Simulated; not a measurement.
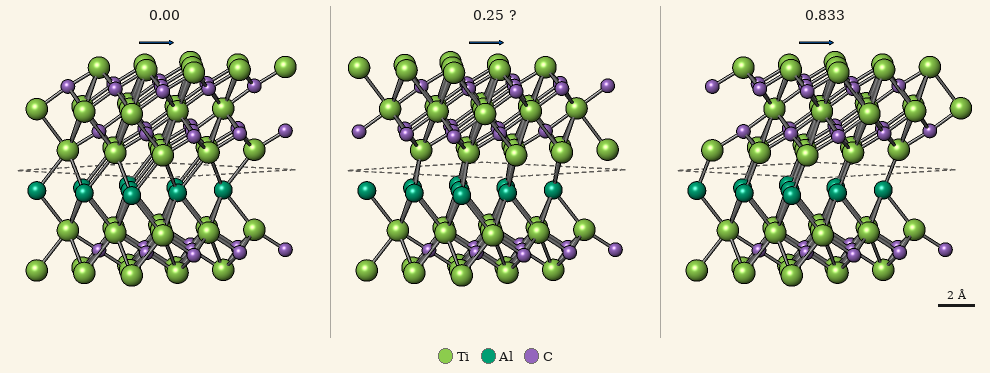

A scan of a crystal of Ti5Al2C3 (R-3m): the crystal above a cut along the (0 0 1) plane of the conventional cell (between a plane of Al below and one of Ti above, 2.29 Å apart) is slid rigidly by fractions of an in-plane lattice vector 5.28 Å long (a generalised stacking fault). One cut stands in each cell, which starts 16.1 Å high; nothing is relaxed, and the dashed outline marks the cut, the arrow on top the direction of slip. A ball-and-stick model of the layers on both sides of the cut, seen from the side, nearly along the cut plane.

The calculation used an electronic-structure code, DFT PBEsol, scalar-relativistic, plane waves, PAW. (plane-wave cutoff 420 eV; k-point mesh 15 × 15 × 3; occupations gaussian; smearing width 0.15 eV; no spin polarisation). Energies (free energies at the smearing named) are counted from the relaxed crystal.

| slip (fraction of the lattice vector) | γ (mJ/m²) |
| --- | --- |
| 0.0000 | 0 |
| 0.0833 | 222 |
| 0.1667 | 582 |
| 0.2500 | ? |
| 0.3333 | 638 |
| 0.4167 | 878 |
| 0.5000 | 1716 |
| 0.5833 | 2849 |
| 0.6667 | 3427 |
| 0.8333 | 1392 |

> Estimate the missing energy from the other rows, and compare with the calculation.

A straight line between the two neighbours gives 610 mJ/m². A cubic through the four nearest rows (0.0833, 0.1667, 0.3333, 0.4167) gives, with Lagrange weights, (−0.1664)(222) + (0.6664)(582) + (0.6664)(638) + (−0.1664)(878) = 630 mJ/m². The calculation gives 702 mJ/m², so the cubic is 72 mJ/m² too low and the straight line 92 mJ/m² too low, as the curve bends downwards here. The cubic misses by much of the step between rows, so the curve changes faster here than four points can follow.

The whole profile:

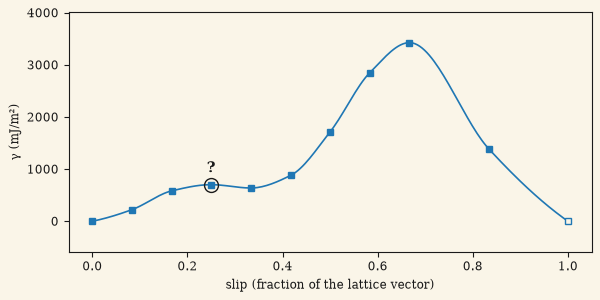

Run times: 10 of the runs behind this (PBEsol single point; inputs of 10 atoms) took 37 to 72 s of wall time each (median 52 s), on 2 threads of Arm Neoverse V2. Launch command: `dft run input.yaml --threads 2 --pin off --max-ram 5120MiB --backend cpu --events-out ev --progress --plain --runs-dir out`. The hosts were shared with other jobs. The program was a development build.
